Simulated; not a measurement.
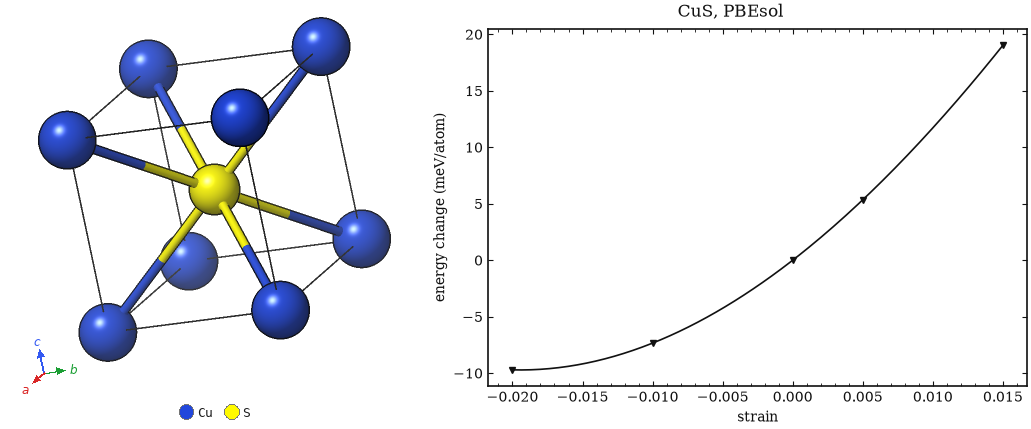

Figure. Energy change against strain for CuS, space group Fm-3m (No. 225). The cell is drawn beside the plot.

The energy falls towards negative values, so the start isn't a stationary minimum along this path. The energy change rises from −9.71 meV/atom at strain −0.020 to 19.03 meV/atom at 0.015.

Method: homogeneous strain of a crystal along one Voigt pattern with engineering shear, fractional coordinates fixed, by plane-wave density functional theory with PAW datasets, free energies less that of the undisturbed cell; scalar-relativistic. Level: PBEsol, no spin polarisation.

wave cutoff 420 eV; k mesh 16×16×16; occupations Gaussian; smearing width 0.15 eV; k shift (0, 0, 0) (mesh steps); start as given; strain pattern (1, 1, 0, 0, 0, 0) (xx yy zz yz xz xy with engineering shear).

The given structure:
```
CELL_PARAMETERS angstrom
0.00000 2.43990 2.43990
2.43990 0.00000 2.43990
2.43990 2.43990 0.00000
ATOMIC_POSITIONS crystal
Cu 0.00000 0.00000 0.00000
S 0.50000 0.50000 0.50000
```

Limits of the calculation: no spin polarisation, a magnetic state may lie lower; reference crystal is not relaxed.

Run times: 5 of the runs behind this (PBEsol single point; inputs of 2 atoms) needed 4.1 to 9.6 s of wall time each (median 9.3 s), on one thread (processor not recorded). The program was a development build.
